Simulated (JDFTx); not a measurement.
System: LiBr, space group Fm-3m (No. 225).

Structure:
```yaml
crystal:
  lattice:
    - [0.00000, 2.75065, 2.75065]
    - [2.75065, 0.00000, 2.75065]
    - [2.75065, 2.75065, 0.00000]
  atoms:
    - { symbol: Br, position: [0.50000, 0.50000, 0.50000] }
    - { symbol: Li, position: [0.00000, 0.00000, 0.00000] }
```

How it was computed, with JDFTx 1.7.0 (patched build): plane-wave DFT, no spin polarisation; energies at scaled volumes of the given cell, shape and fractions fixed, counted from the fit's minimum, third-order Birch-Murnaghan fit. Level: PBE.

- k mesh: 8×8×8
- occupations: Fermi–Dirac
- smearing width: 0.05 eV
- potentials: PseudoDojo SR PBE 0.5 standard
- wave cutoff: 1007 eV
- density cutoff: 4027 eV

Predict the energy against volume. The volume takes the values 19.56, 19.98, 20.40, 20.81, 21.23, 21.64, 22.06 Å³/atom.

A third-order Birch–Murnaghan fit gives V0 = 20.91 Å³/atom, B0 = 25.7 GPa and B′ = 4.4. The energy is 7.91 meV/atom at volume 19.56 Å³/atom and 4.58 meV/atom at 22.06 Å³/atom; the lowest computed point is at volume 20.81 Å³/atom (0.04 meV/atom), and no other minimum shows.

```tsv
volume (Å³/atom)	energy (meV/atom)
19.56	7.91
19.98	3.65
20.40	1.08
20.81	0.04
21.23	0.37
21.64	1.92
22.06	4.58
```

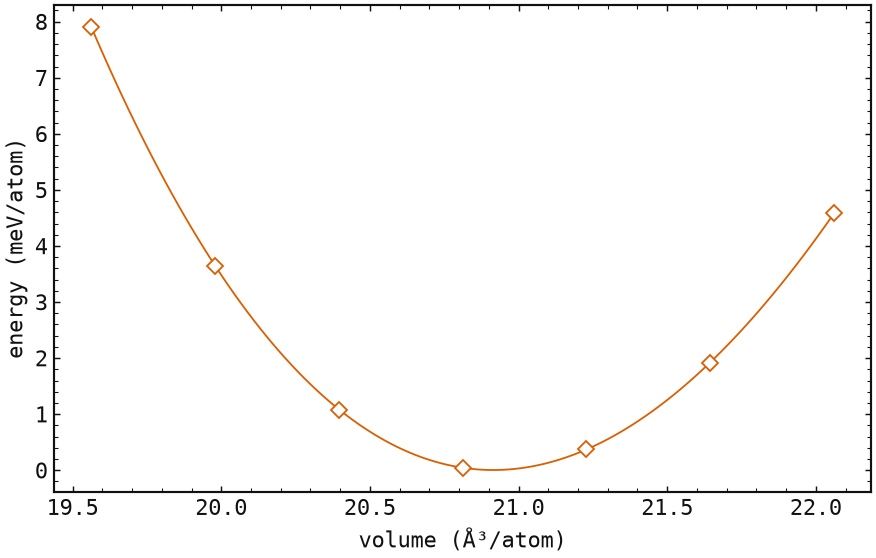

Limits of the calculation: empty levels loose; forces may be off by hundredths of eV/Å.
